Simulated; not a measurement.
System: BaRuO₃, space group Pm-3m (No. 221).

Structure:
```
CELL_PARAMETERS angstrom
4.06367 0.00000 0.00000
0.00000 4.06367 0.00000
0.00000 0.00000 4.06367
ATOMIC_POSITIONS crystal
Ba 0.00000 0.00000 0.00000
Ru 0.50000 0.50000 0.50000
O 0.50000 0.50000 0.00000
O 0.50000 0.00000 0.50000
O 0.00000 0.50000 0.50000
```

One of the inputs:
```
crystal:
  lattice:
    - [4.063668, 0.0, 0.0]
    - [0.0, 4.063668, 0.0]
    - [0.0, 0.0, 4.063668]
  atoms:
    - { symbol: Ba, position: [0.0, 0.0, 0.0] }
    - { symbol: Ru, position: [0.5, 0.5, 0.5], spin: 1.0 }
    - { symbol: O, position: [0.5, 0.5, 0.0] }
    - { symbol: O, position: [0.5, 0.0, 0.5] }
    - { symbol: O, position: [0.0, 0.5, 0.5] }
basis:
  ecutwfc: 420
kpoints:
  mp_grid: { grid: [10, 10, 10] }
hamiltonian:
  xc: pbe
scf:
  occupations: { method: gaussian, width: 0.1 }
  lower_state_search: "off"
output:
  forces: true
  stress: true
  eigenvalues: true
  populations: true
magnetization:
  spin_polarized: true
relax:
  adjacent_minimum: "off"
  f_tol: 0.01
  max_steps: 60
  cell: { stress_tol: 0.05 }
```

Launched with:
```bash
dft run input.yaml --threads 1 --pin off --max-ram 2560MiB --backend cpu --events-out ev --progress --plain --runs-dir out
```

Calculation: several magnetic starts of one crystal ranked with cell and atoms relaxed in each order, signs over the magnetic atoms (u up, d down), a propagation vector with a half doubling the cell with reversed moments; plane-wave DFT of a periodic cell. Level: PBE.

- cell charge: 0 e
- exact exchange fraction: 0
- dispersion correction: none
- potentials: PAW default
- wave cutoff: 420 eV
- k mesh: 10x10x10
- occupation rule: Gaussian
- occupation width: 0.1 eV

The k mesh is that of the cell as given; doubled cells use half as many points along the doubled vectors; key: 1 = non-magnetic; 2 = ferromagnetic; 3 = antiferromagnetic doubled q=(0 0 1/2).

What does the calculation give for the energy above the lowest of each magnetic start?

Among these starts the lowest is no. 2; the next, no. 3, is 6.0 meV/atom higher.

| magnetic start | energy above the lowest (meV/atom) | largest site moment (μB) | final order |
| --- | --- | --- | --- |
| no. 1 | 15.9 | 0.000 | non-magnetic |
| no. 2 | 0.0 | 0.980 | ferromagnetic |
| no. 3 | 6.0 | 0.862 | antiferromagnetic |

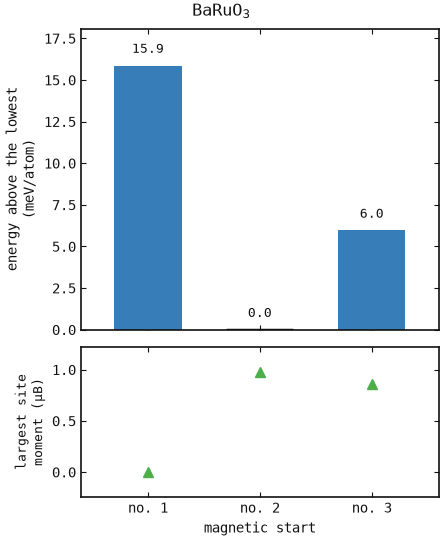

Cost: 3 timed runs behind this (PBE cell relaxation; inputs of 5 to 10 atoms) took 31 s to 4.2 min of wall time each, on one thread of Arm Neoverse V2. The hosts were shared, so the times are rough. The program was a development build.
